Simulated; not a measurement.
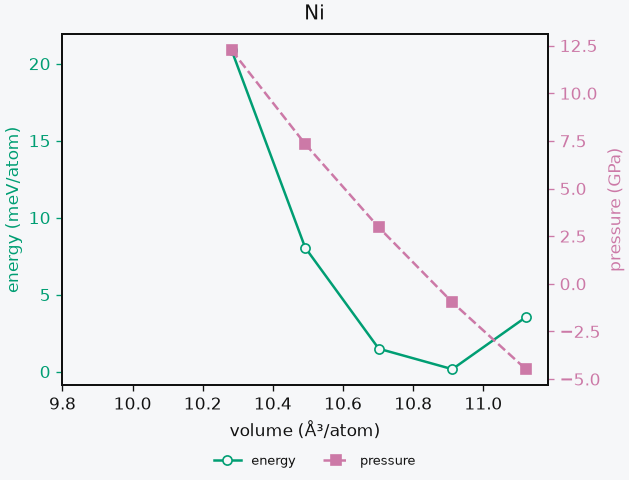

The picture above shows the energy and pressure against volume for Ni, space group Fm-3m (No. 225).

Cell as given: a = 2.457 Å, b = 2.457 Å, c = 2.457 Å, α = 60.00°, β = 60.00°, γ = 60.00°; 1 atom.

How it was computed, with an electronic-structure code: plane-wave DFT, collinear spins; energies at scaled volumes of the given cell, shape and fractions fixed, counted from the fit's minimum, third-order Birch-Murnaghan fit. Level: wPBEh, collinear spin.

- k mesh: 7×7×7
- occupations: Fermi–Dirac
- smearing width: 0.05 eV
- potentials: built-in PAW
- wave cutoff: 420 eV
- density cutoff: 1680 eV

The points at volume 9.86 Å³/atom and 10.07 Å³/atom are left out of the plot. What values does the calculation give there?

| volume (Å³/atom) | energy (meV/atom) | pressure (GPa) |
| --- | --- | --- |
| 9.86 | 67.94 | 24.02 |
| 10.07 | 40.57 | 17.80 |

Keep in mind: coarse k mesh; state may lie high.

Run time: the wPBEh equation of state behind this took 2.3 min of wall time on 2 threads of Arm Neoverse V1. The host was shared, and the program was a development build.
